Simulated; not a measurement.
## Electronic structure of InGa3N4 in real space

```cif
data_structure
_symmetry_space_group_name_H-M 'P 1'
_symmetry_Int_Tables_number 1
_cell_length_a 3.1237
_cell_length_b 3.2681
_cell_length_c 10.7134
_cell_angle_alpha 90.000
_cell_angle_beta 90.000
_cell_angle_gamma 115.641
_cell_volume 98.60
loop_
_atom_site_label
_atom_site_type_symbol
_atom_site_fract_x
_atom_site_fract_y
_atom_site_fract_z
_atom_site_occupancy
In1 In 0.00000 0.00000 0.99786 1
Ga1 Ga 0.66667 0.33333 0.25936 1
Ga2 Ga 0.66667 0.33333 0.73802 1
Ga3 Ga 0.00000 0.00000 0.49855 1
N1 N 0.66667 0.33333 0.07984 1
N2 N 0.66667 0.33333 0.55610 1
N3 N 0.00000 0.00000 0.31671 1
N4 N 0.00000 0.00000 0.79536 1
```

Space group P1; a structure from a database of computed crystals, not necessarily the ambient phase; changed on purpose from its base cell (strain -0.1000 x Voigt [0, 0, 0, 0, 0, 1], atoms carried along); not relaxed (largest force 1.4 eV/Å).

Theory: DFT PBEsol, scalar-relativistic, plane waves, PAW.

Core electrons are frozen (PAW), and the valence fields are smoothed inside the atomic spheres.

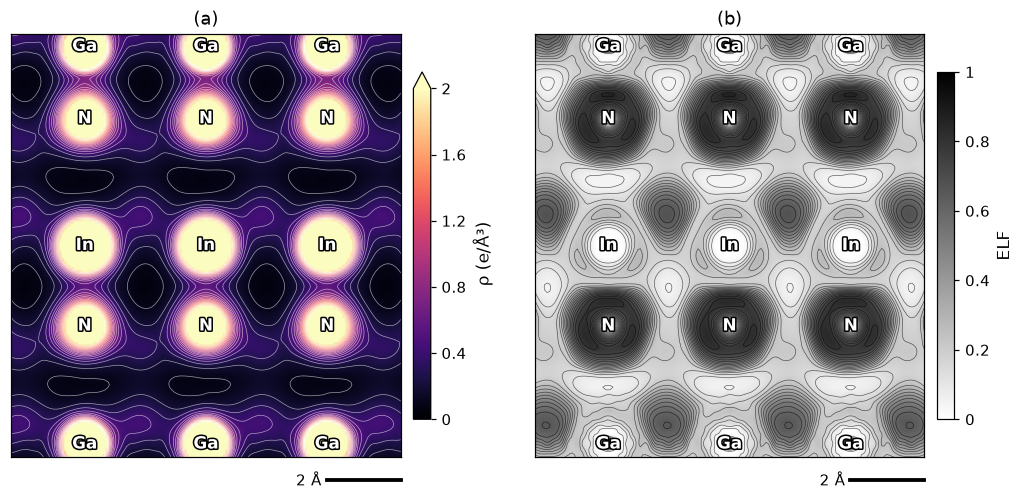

Figure 1. (a) valence electron density; (b) ELF on the (100) plane of the conventional cell.

Q: What do the fields say about this system?

A:
- Atoms in the plane: In, Ga and N.
- Atoms just off the plane (Ga, 0.9 Å away and N, 0.9 Å away) can leave unmarked features too.
- Ga–N (1.95 Å): ρ at the midpoint is about 0.78 e/Å³; the ELF peaks at about 0.85 in the valence shell of N, 0.7 Å from its nucleus, and is about 0.50 at the midpoint.
- In–N (2.17 Å): the density is about 0.57 e/Å³ at the midpoint; the ELF peaks at about 0.85 in the valence shell of N, 0.7 Å from its nucleus, and is about 0.25 at the midpoint: no shared electron pair shows on this line.
- Between the atoms the lowest density in this plane is 0.06 e/Å³.

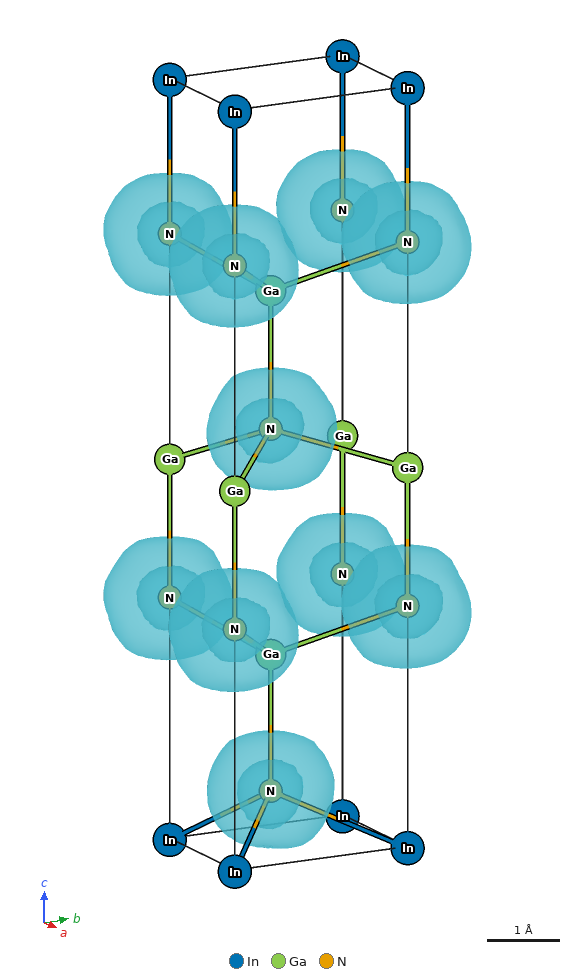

Figure 2. Isosurface of the electron localisation function at 0.7 (cyan), seen slightly off an axis. Core shells and regions of very low density are left out. Sticks mark near contacts.

Q: Describe the localisation domains.

A: The ELF exceeds this value in four regions wrapped around N (the valence shell of each), counted in one cell of 8 atoms. Regions shared between cells count once. Profiles from the grid: Ga–N (1.91 Å): the ELF peaks at about 0.85 in the valence shell of N, 0.6 Å from its nucleus, and is about 0.50 at the midpoint. In–N (2.01 Å): the ELF peaks at about 0.85 in the valence shell of N, 0.6 Å from its nucleus, and is about 0.25 at the midpoint: no localised pair shows between them.

Q: Metal or insulator at this level of theory?

A: It is gapped, with a Kohn–Sham gap of 0.42 eV on the k-point mesh, an upper bound to the gap of this method.

Cost: the PBEsol single point behind this (8 atoms in its input) took 22 s of wall time on 2 threads of AMD EPYC 9R45 (Zen 5), with a peak memory of 1.1 GiB. The command was `dft run input.yaml --threads 2 --pin off --max-ram 5120MiB --backend cpu --events-out ev --progress --plain --runs-dir out`. The host was shared, and the program was a development build.
